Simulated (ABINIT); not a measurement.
**SiC: geometry relaxation (part 2 of 2)**

SiC (F-43m, 2 atoms in the cell); Kohn-Sham DFT of a periodic cell, PBEsol, PseudoDojo NC SR PBEsol v0.4.1 standard, no spin polarisation (ABINIT 10.8.3); cutoff 1006.82 eV, 8×8×8 k-mesh, fermi-dirac of 0.05 eV. The structure derives from an entry of the Crystallography Open Database.

## Log, continued
```
--- !ResultsGS
iteration_state: {dtset: 1, itime: 2, icycle: 1, }
comment   : Summary of ground state results
lattice_vectors:
- [  0.0000000,   4.1174719,   4.1174719, ]
- [  4.1174719,   0.0000000,   4.1174719, ]
- [  4.1174719,   4.1174719,   0.0000000, ]
lattice_lengths: [   5.82298,    5.82298,    5.82298, ]
lattice_angles: [ 60.000,  60.000,  60.000, ] # degrees, (23, 13, 12)
lattice_volume:   1.3961174E+02
convergence: {deltae: -1.954E-14, res2:  5.300E-14, residm:  2.517E-07, diffor: null, }
etotal    :  -1.02559125E+01
entropy   :   0.00000000E+00
fermie    :   2.82502457E-01
cartesian_stress_tensor: # hartree/bohr^3
- [  6.35914808E-07,   0.00000000E+00,   0.00000000E+00, ]
- [  0.00000000E+00,   6.35914808E-07,   0.00000000E+00, ]
- [  0.00000000E+00,   0.00000000E+00,   6.35914808E-07, ]
pressure_GPa:  -1.8709E-02
xred      :
- [  0.0000E+00,   0.0000E+00,   0.0000E+00, Si]
- [  7.5000E-01,   7.5000E-01,   7.5000E-01,  C]
cartesian_forces: # hartree/bohr
- [ -2.55451539E-31,  -2.55451539E-31,   7.66354617E-31, ]
- [  2.55451539E-31,   2.55451539E-31,  -7.66354617E-31, ]
force_length_stats: {min:   8.47236907E-31, max:   8.47236907E-31, mean:   8.47236907E-31, }
...

 Integrated electronic density in atomic spheres:
 ------------------------------------------------
 Atom  Sphere_radius  Integrated_density
    1        2.00000          1.91639916
    2        2.00000          4.19952484

---OUTPUT-----------------------------------------------------------------------

 Cartesian coordinates (xcart) [bohr]
  0.00000000000000E+00  0.00000000000000E+00  0.00000000000000E+00
  6.17620788592581E+00  6.17620788592581E+00  6.17620788592581E+00
 Reduced coordinates (xred)
  0.00000000000000E+00  0.00000000000000E+00  0.00000000000000E+00
  7.50000000000000E-01  7.50000000000000E-01  7.50000000000000E-01
 Cartesian forces (fcart) [Ha/bohr]; max,rms= 7.66355E-31 4.89152E-31 (free atoms)
 -2.55451539129260E-31 -2.55451539129260E-31  7.66354617387781E-31
  2.55451539129260E-31  2.55451539129260E-31 -7.66354617387781E-31
 Gradient of E wrt nuclear positions in reduced coordinates (gred)
 -2.10362908058936E-30 -2.10362908058937E-30  2.10362908058936E-30
  2.10362908058936E-30  2.10362908058937E-30 -2.10362908058936E-30
 Scale of Primitive Cell (acell) [bohr]
  5.82298463754129E+00  5.82298463754129E+00  5.82298463754129E+00
 Real space primitive translations (rprimd) [bohr]
  0.00000000000000E+00  4.11747192395054E+00  4.11747192395054E+00
  4.11747192395054E+00  0.00000000000000E+00  4.11747192395054E+00
  4.11747192395054E+00  4.11747192395054E+00  0.00000000000000E+00
 Unitary Cell Volume (ucvol) [Bohr^3]=  1.39611738512807E+02
 Angles (23,13,12)= [degrees]
  6.00000000000000E+01  6.00000000000000E+01  6.00000000000000E+01
 Lengths [Bohr]
  5.82298463754129E+00  5.82298463754129E+00  5.82298463754129E+00
 Stress tensor in cartesian coordinates (strten) [Ha/bohr^3]
  6.35914807992077E-07  0.00000000000000E+00  0.00000000000000E+00
  0.00000000000000E+00  6.35914807992945E-07  0.00000000000000E+00
  0.00000000000000E+00  0.00000000000000E+00  6.35914807990343E-07
 Total energy (etotal) [Ha]= -1.02559125027646E+01

 Difference of energy with previous step (new-old):
           Absolute (Ha)=-3.18370E-08
           Relative     =-3.10426E-09

--- Iteration: ( 3/50) Internal Cycle: (1/1)
--------------------------------------------------------------------------------

---SELF-CONSISTENT-FIELD CONVERGENCE--------------------------------------------

--- !BeginCycle
iteration_state: {dtset: 1, itime: 3, icycle: 1, }
solver: {iscf: 7, nstep: 80, nline: 4, wfoptalg: 0, }
tolerances: {tolvrs: 1.00E-12, }
...

     iter   Etot(hartree)      deltaE(h)  residm     vres2
 ETOT  1  -10.255912492812    -1.026E+01 1.056E-07 8.426E-05
 ETOT  2  -10.255912500611    -7.799E-09 1.948E-08 3.222E-05
 ETOT  3  -10.255912506523    -5.912E-09 3.738E-08 1.391E-07
 ETOT  4  -10.255912506539    -1.534E-11 5.869E-09 4.415E-10
 ETOT  5  -10.255912506539    -1.688E-13 9.643E-09 2.389E-12
 ETOT  6  -10.255912506539     4.974E-14 1.351E-09 1.237E-14

 At SCF step    6       vres2   =  1.24E-14 < tolvrs=  1.00E-12 =>converged.

 Cartesian components of stress tensor (hartree/bohr^3)
  sigma(1 1)= -3.23769184E-10  sigma(3 2)=  0.00000000E+00
  sigma(2 2)= -3.23769183E-10  sigma(3 1)=  0.00000000E+00
  sigma(3 3)= -3.23769184E-10  sigma(2 1)=  0.00000000E+00

--- !ResultsGS
iteration_state: {dtset: 1, itime: 3, icycle: 1, }
comment   : Summary of ground state results
lattice_vectors:
- [  0.0000000,   4.1173555,   4.1173555, ]
- [  4.1173555,   0.0000000,   4.1173555, ]
- [  4.1173555,   4.1173555,   0.0000000, ]
lattice_lengths: [   5.82282,    5.82282,    5.82282, ]
lattice_angles: [ 60.000,  60.000,  60.000, ] # degrees, (23, 13, 12)
lattice_volume:   1.3959989E+02
convergence: {deltae:  4.974E-14, res2:  1.237E-14, residm:  1.351E-09, diffor: null, }
etotal    :  -1.02559125E+01
entropy   :   0.00000000E+00
fermie    :   2.82532928E-01
cartesian_stress_tensor: # hartree/bohr^3
- [ -3.23769184E-10,   0.00000000E+00,   0.00000000E+00, ]
- [  0.00000000E+00,  -3.23769183E-10,   0.00000000E+00, ]
- [  0.00000000E+00,   0.00000000E+00,  -3.23769184E-10, ]
pressure_GPa:   9.5256E-06
xred      :
- [  9.9337E-31,   9.9337E-31,  -9.9337E-31, Si]
- [  7.5000E-01,   7.5000E-01,   7.5000E-01,  C]
cartesian_forces: # hartree/bohr
- [ -2.55458764E-31,  -2.55458764E-31,   7.66376291E-31, ]
- [  2.55458764E-31,   2.55458764E-31,  -7.66376291E-31, ]
force_length_stats: {min:   8.47260868E-31, max:   8.47260868E-31, mean:   8.47260868E-31, }
...

 Integrated electronic density in atomic spheres:
 ------------------------------------------------
 Atom  Sphere_radius  Integrated_density
    1        2.00000          1.91633926
    2        2.00000          4.19949885

---OUTPUT-----------------------------------------------------------------------

 Cartesian coordinates (xcart) [bohr]
  1.94627448465716E-46  1.94627448465716E-46  8.18014216486419E-30
  6.17603322274059E+00  6.17603322274059E+00  6.17603322274059E+00
 Reduced coordinates (xred)
  9.93373319472803E-31  9.93373319472803E-31 -9.93373319472803E-31
  7.50000000000000E-01  7.50000000000000E-01  7.50000000000000E-01
 Cartesian forces (fcart) [Ha/bohr]; max,rms= 7.66376E-31 4.89166E-31 (free atoms)
 -2.55458763504176E-31 -2.55458763504176E-31  7.66376290512528E-31
  2.55458763504176E-31  2.55458763504176E-31 -7.66376290512528E-31
 Gradient of E wrt nuclear positions in reduced coordinates (gred)
 -2.10362908058936E-30 -2.10362908058936E-30  2.10362908058936E-30
  2.10362908058936E-30  2.10362908058936E-30 -2.10362908058936E-30
 Scale of Primitive Cell (acell) [bohr]
  5.82281996351104E+00  5.82281996351104E+00  5.82281996351104E+00
 Real space primitive translations (rprimd) [bohr]
  0.00000000000000E+00  4.11735548182706E+00  4.11735548182706E+00
  4.11735548182706E+00  0.00000000000000E+00  4.11735548182706E+00
  4.11735548182706E+00  4.11735548182706E+00  0.00000000000000E+00
 Unitary Cell Volume (ucvol) [Bohr^3]=  1.39599894186099E+02
 Angles (23,13,12)= [degrees]
  6.00000000000000E+01  6.00000000000000E+01  6.00000000000000E+01
 Lengths [Bohr]
  5.82281996351104E+00  5.82281996351104E+00  5.82281996351104E+00
 Stress tensor in cartesian coordinates (strten) [Ha/bohr^3]
 -3.23769184205902E-10  0.00000000000000E+00  0.00000000000000E+00
  0.00000000000000E+00 -3.23769183338540E-10  0.00000000000000E+00
  0.00000000000000E+00  0.00000000000000E+00 -3.23769184205902E-10
 Total energy (etotal) [Ha]= -1.02559125065387E+01

 Difference of energy with previous step (new-old):
           Absolute (Ha)=-3.77408E-09
           Relative     =-3.67991E-10

 At Broyd/MD step   3, gradients are converged :
  max grad (force/stress) = 3.2377E-08 < tolmxf= 2.0000E-05 ha/bohr (free atoms)

================================================================================

 ----iterations are completed or convergence reached----

 Mean square residual over all n,k,spin=   15.508E-12; max=  13.513E-10
 reduced coordinates (array xred) for    2 atoms
       0.000000000000      0.000000000000     -0.000000000000
       0.750000000000      0.750000000000      0.750000000000
 rms dE/dt=  2.9750E-30; max dE/dt=  4.2073E-30; dE/dt below (all hartree)
    1       0.000000000000      0.000000000000      0.000000000000
    2       0.000000000000      0.000000000000     -0.000000000000

 cartesian coordinates (angstrom) at end:
    1      0.00000000000000     0.00000000000000     0.00000000000000
    2      3.26821603303694     3.26821603303694     3.26821603303694

 cartesian forces (hartree/bohr) at end:
    1     -0.00000000000000    -0.00000000000000     0.00000000000000
    2      0.00000000000000     0.00000000000000    -0.00000000000000
 frms,max,avg= 4.8916629E-31 7.6637629E-31   0.000E+00  0.000E+00  0.000E+00 h/b

 cartesian forces (eV/Angstrom) at end:
    1     -0.00000000000000    -0.00000000000000     0.00000000000000
    2      0.00000000000000     0.00000000000000    -0.00000000000000
 frms,max,avg= 2.5153942E-29 3.9408653E-29   0.000E+00  0.000E+00  0.000E+00 e/A
 length scales=  5.822819963511  5.822819963511  5.822819963511 bohr
              =  3.081303625791  3.081303625791  3.081303625791 angstroms
 Fermi (or HOMO) energy (hartree) =   0.28253   Average Vxc (hartree)=  -0.42016
 Eigenvalues (hartree) for nkpt=  29  k points:
 kpt#   1, nband=  8, wtk=  0.00195, kpt=  0.0000  0.0000  0.0000 (reduced coord)
  -0.30775    0.25956    0.25956    0.25956    0.48652    0.52551    0.52551    0.52551
      occupation numbers for kpt#   1
   2.00000    1.99999    1.99999    1.99999    0.00000    0.00000    0.00000    0.00000
 prteigrs : prtvol=0 or 1, do not print more k-points.

--- !EnergyTerms
iteration_state     : {dtset: 1, itime: 3, icycle: 1, }
comment             : Components of total free energy in Hartree
kinetic             :  5.86889010045939E+00
hartree             :  1.14608577591380E+00
xc                  : -3.75351429262040E+00
Ewald energy        : -1.04665202077746E+01
psp_core            :  6.99930560110077E-01
local_psp           : -4.05082502517753E+00
non_local_psp       :  3.00040585331186E-01
internal            : -1.02559125037581E+01
'-kT*entropy'       : -2.78061796575355E-09
total_energy        : -1.02559125065387E+01
total_energy_eV     : -2.79077596520412E+02
band_energy         :  3.36037590043860E-01
...

 Cartesian components of stress tensor (hartree/bohr^3)
  sigma(1 1)= -3.23769184E-10  sigma(3 2)=  0.00000000E+00
  sigma(2 2)= -3.23769183E-10  sigma(3 1)=  0.00000000E+00
  sigma(3 3)= -3.23769184E-10  sigma(2 1)=  0.00000000E+00

-Cartesian components of stress tensor (GPa)         [Pressure=  9.5256E-06 GPa]
- sigma(1 1)= -9.52561827E-06  sigma(3 2)=  0.00000000E+00
- sigma(2 2)= -9.52561824E-06  sigma(3 1)=  0.00000000E+00
- sigma(3 3)= -9.52561827E-06  sigma(2 1)=  0.00000000E+00

== END DATASET(S) ==============================================================
================================================================================

 -outvars: echo values of variables after computation  --------
            acell      5.8228199635E+00  5.8228199635E+00  5.8228199635E+00 Bohr
           etotal     -1.0255912507E+01
            fcart     -2.5545876350E-31 -2.5545876350E-31  7.6637629051E-31
                       2.5545876350E-31  2.5545876350E-31 -7.6637629051E-31
            rprim      0.0000000000E+00  7.0710678119E-01  7.0710678119E-01
                       7.0710678119E-01  0.0000000000E+00  7.0710678119E-01
                       7.0710678119E-01  7.0710678119E-01  0.0000000000E+00
           strten     -3.2376918421E-10 -3.2376918334E-10 -3.2376918421E-10
                       0.0000000000E+00  0.0000000000E+00  0.0000000000E+00
           xangst      1.0299241027E-46  1.0299241027E-46  4.3287448127E-30
                       3.2682160330E+00  3.2682160330E+00  3.2682160330E+00
             xred      9.9337331947E-31  9.9337331947E-31 -9.9337331947E-31
                       7.5000000000E-01  7.5000000000E-01  7.5000000000E-01
 Calculation completed.
```

## Trajectory as extended XYZ (Å, eV, eV/Å), 3 frames, from step=0 to step=2
```
2
Lattice="0.0000 2.1790 2.1790 2.1790 0.0000 2.1790 2.1790 2.1790 0.0000" Properties=species:S:1:pos:R:3:forces:R:3 step=0 energy=-279.07760
Si    0.0000    0.0000    0.0000    0.0000   0.0000   0.0000
C     3.2685    3.2685    3.2685    0.0000   0.0000   0.0000
2
Lattice="0.0000 2.1789 2.1789 2.1789 0.0000 2.1789 2.1789 2.1789 0.0000" Properties=species:S:1:pos:R:3:forces:R:3 step=1 energy=-279.07760
Si    0.0000    0.0000    0.0000    0.0000   0.0000   0.0000
C     3.2683    3.2683    3.2683    0.0000   0.0000   0.0000
2
Lattice="0.0000 2.1788 2.1788 2.1788 0.0000 2.1788 2.1788 2.1788 0.0000" Properties=species:S:1:pos:R:3:forces:R:3 step=2 energy=-279.07760
Si    0.0000    0.0000    0.0000    0.0000   0.0000   0.0000
C     3.2682    3.2682    3.2682    0.0000   0.0000   0.0000
```

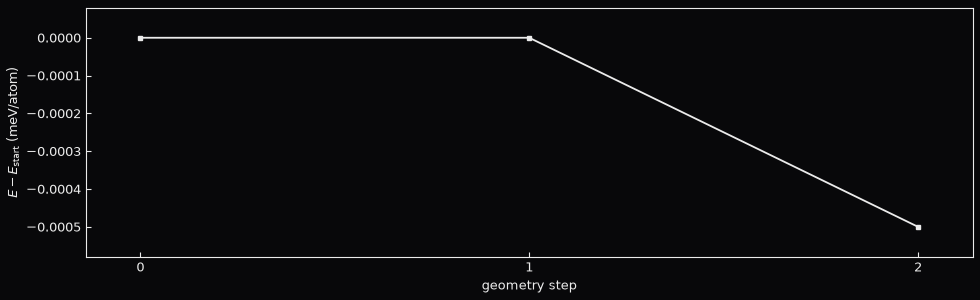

Progress of the relaxation, step by step (steps are counted from 0). After 2 geometry steps the energy has fallen by next to nothing (0.0 meV per atom). All forces vanish by symmetry, so only the cell relaxes. No atom moves by more than 0.005 Å. The cell stays as it was. The space group stays F-43m (No. 216).

This output came from the following input.

## The input
```
pp_dirpath "./"
pseudos "Si.upf, C.upf"

acell 3*1.0 Angstrom
rprim
     0.0000000000     2.1790000000     2.1790000000
     2.1790000000     0.0000000000     2.1790000000
     2.1790000000     2.1790000000     0.0000000000
ntypat 2
znucl 14 6
natom 2
typat 1 2
chkprim 0
chksymtnons 0
tolsym 1.0e-6
xred
            0.0            0.0            0.0
            3/4            3/4            3/4

ecut 1006.821291 eV
ecutsm 0.5

kptopt 1
ngkpt 8 8 8
nshiftk 1
shiftk 0.0 0.0 0.0

ixc -116133

nband 8
occopt 3
tsmear 0.05 eV

nstep 80
tolvrs 1.0e-12

iomode 3
prteig 0
prtebands 0
prtwf 0
prtden 0

ionmov 22
optcell 2
ntime 50
tolmxf 2.0e-5
dilatmx 1.08
```

Launched with:
```bash
abinit run.abi > log 2>&1
```

## Summary

```json
{"quantity": "outcome", "value": "converged"}
{"quantity": "space group (tolerance 0.01 Å)", "value": "F-43m (216)"}
{"quantity": "electrons treated", "value": "8"}
{"quantity": "free energy", "value": "−279.0776 eV"}
{"quantity": "Fermi energy", "value": "7.688 eV"}
{"quantity": "gap on the k-point mesh", "value": "1.24 eV"}
{"quantity": "pressure", "value": "0.00 GPa"}
{"quantity": "final volume", "value": "20.69 Å³"}
{"quantity": "largest force (length of the vector) at the end", "value": "under 0.001 eV/Å"}
{"quantity": "final cell", "value": "a = 3.081 Å, b = 3.081 Å, c = 3.081 Å, α = 60.00°, β = 60.00°, γ = 60.00°"}
{"quantity": "hardware", "value": "1 thread of Arm Neoverse V1, 24 GiB of memory available, shared host"}
```
